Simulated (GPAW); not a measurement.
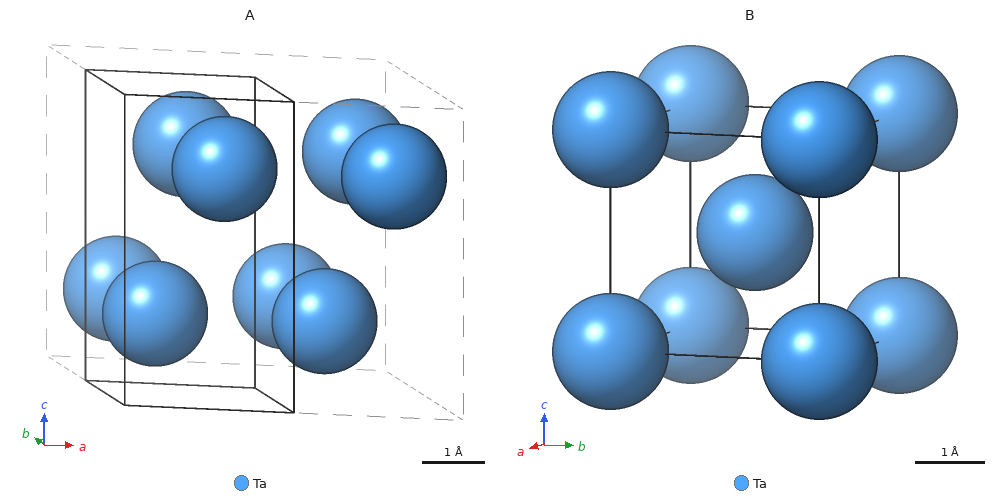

Two structures of Ta, each relaxed (cell and atoms) at zero pressure; conventional cells in solid outline, small ones repeated, each panel with its own scale. Alike in all runs: GPAW 26.7.0; functional PBEsol; potentials PAW data sets generated in the run's folder for this functional; cutoff 600 eV; occupations fermi-dirac, width 0.05 eV; no spin polarisation; no spin-orbit coupling.

**Name the structure in each panel.**

A: hexagonal close-packed (Mg type), P6₃/mmc; B: body-centred cubic (W type), Im-3m.

**Rank them by energy, lowest first.**

B, then A (+287 meV/atom), static energies at zero smearing.

**Collect the results in a table.**

| panel | space group | E − E(lowest) (meV/atom) | volume (Å³/atom) |
| --- | --- | --- | --- |
| B | Im-3m | 0 | 17.7 |
| A | P6₃/mmc | 287 | 18.1 |

The starts are database entries or structure types tried for this composition, and the most stable form need not be among them.

Caveat: the grids may change between steps; spin-orbit coupling is left out, which matters for Ta, if less for volumes and forces than for levels.

Timing: of two timed runs behind this (PBEsol cell relaxation), the shorter needed 42 s of wall time and the longer 1.7 min, on one thread of Arm Neoverse N1 or Arm Neoverse V1. The hosts were shared, so the times are rough.
